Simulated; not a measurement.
System: Zr3Si.

```yaml
crystal:
  lattice:
    - [0.00000, 0.00000, 4.91283]
    - [-3.00833, 5.21059, 0.00000]
    - [-14.22115, -8.21059, 0.00000]
  atoms:
    - { symbol: Zr, position: [0.75000, 0.00000, 0.39066] }
    - { symbol: Zr, position: [0.75000, 0.50000, 0.70797] }
    - { symbol: Zr, position: [0.75000, 0.75844, 0.23736] }
    - { symbol: Zr, position: [0.75000, 0.25844, 0.55467] }
    - { symbol: Zr, position: [0.75000, 0.24156, 0.23736] }
    - { symbol: Zr, position: [0.75000, 0.74156, 0.55467] }
    - { symbol: Zr, position: [0.25000, 0.50000, 0.29203] }
    - { symbol: Zr, position: [0.25000, 0.00000, 0.60934] }
    - { symbol: Zr, position: [0.25000, 0.74156, 0.44533] }
    - { symbol: Zr, position: [0.25000, 0.24156, 0.76264] }
    - { symbol: Zr, position: [0.25000, 0.25844, 0.44533] }
    - { symbol: Zr, position: [0.25000, 0.75844, 0.76264] }
    - { symbol: Si, position: [0.25000, 0.00000, 0.28846] }
    - { symbol: Si, position: [0.25000, 0.50000, 0.60577] }
    - { symbol: Si, position: [0.75000, 0.50000, 0.39423] }
    - { symbol: Si, position: [0.75000, 0.00000, 0.71154] }
```

Space group Pmma; a cell that goes back to a database of computed crystals (as listed there, or changed since), not necessarily the ambient phase; not relaxed (largest force 0.5 eV/Å); computed pressure about −3 GPa in this cell.

These are results of an electronic-structure code, DFT PBEsol, scalar-relativistic, plane waves, PAW, not measurements.

Question: Predict the valence pseudo-density and electron localisation function between the atoms.

Answer: Zr–Zr (2.91 Å): the density is about 0.25 e/Å³ at the midpoint; the ELF is about 0.20 at the midpoint (no shared electron pair shows on this line).
Zr–Si (2.97 Å): ρ at the midpoint is about 0.23 e/Å³; the ELF peaks at about 0.75 in the valence shell of Si, 1.0 Å from its nucleus, and is about 0.35 at the midpoint.
Zr–Zr (3.04 Å): ρ at the midpoint is about 0.2 e/Å³; the ELF is about 0.20 at the midpoint; no shared electron pair shows on this line.

Question: Metal or insulator at this level of theory?

Answer: It is metallic or semimetallic at this level of theory: no gap opens.

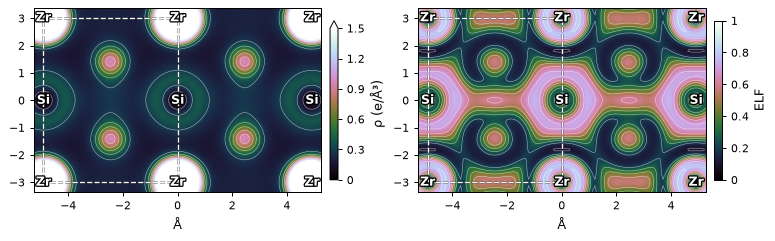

Computed valence pseudo-density and electron localisation function on the (001) plane of the conventional cell, in this order. Atoms just off the plane (Zr, 0.9 Å away) can leave unmarked features too.

The PBEsol single point behind this (16 atoms in its input) took 2.5 min of wall time on 2 threads of Intel Xeon Platinum 8259CL (Skylake/Cascade Lake), with a peak memory of 2.2 GiB. The command was `dft run input.yaml --threads 2 --pin off --max-ram 5120MiB --backend cpu --events-out ev --progress --plain --runs-dir out`. The host was shared with other jobs. The program was a development build.
